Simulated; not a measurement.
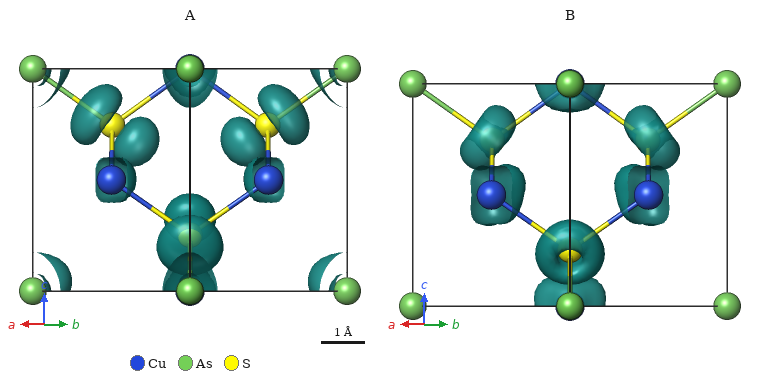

Cu$_{3}$AsS$_{4}$: densities of the states in two energy windows, as isosurfaces (each at a level of its own) in the conventional cell.

Space group P-43m. The cell comes from a database of computed structures, not from a measurement.

Theory: DFT r2SCAN, scalar-relativistic, plane waves, PAW.

In a PAW calculation such maps are meaningful between the atoms, not at the nuclei.

```yaml
crystal:
  lattice:
    - [5.25921, 0.00000, 0.00000]
    - [0.00000, 5.25921, 0.00000]
    - [0.00000, 0.00000, 5.25921]
  atoms:
    - { symbol: Cu, position: [0.00000, 0.50000, 0.50000] }
    - { symbol: Cu, position: [0.50000, 0.50000, 0.00000] }
    - { symbol: Cu, position: [0.50000, 0.00000, 0.50000] }
    - { symbol: As, position: [0.00000, 0.00000, 0.00000] }
    - { symbol: S, position: [0.25268, 0.74732, 0.74732] }
    - { symbol: S, position: [0.74732, 0.74732, 0.25268] }
    - { symbol: S, position: [0.74732, 0.25268, 0.74732] }
    - { symbol: S, position: [0.25268, 0.25268, 0.25268] }
```

Question: The windows, about the Fermi level, are −1.2 to 0.0 eV and 0.0 to +1.2 eV. Which panel shows which?

Answer: Panel A: 0.0 to +1.2 eV, the empty states just over the Fermi level, mainly S 3p (60 %), Cu 3d (20 %) and As 4s (15 %).
Panel B: −1.2 to 0.0 eV, the filled states just under the Fermi level, mainly Cu 3d (55 %) and S 3p (40 %).
The characters are Löwdin shares on a minimal set of atomic orbitals.

Run times: of two timed runs behind this (inputs of 8 atoms), the shorter needed 27 s of wall time and the longer 1.7 min, on 2 threads of Arm Neoverse N1. Launch command: `dft run input.yaml --threads 2 --pin off --max-ram 4096MiB --backend cpu --events-out ev --progress --plain --runs-dir out`. The hosts were shared, so the times are rough. The program was a development build.
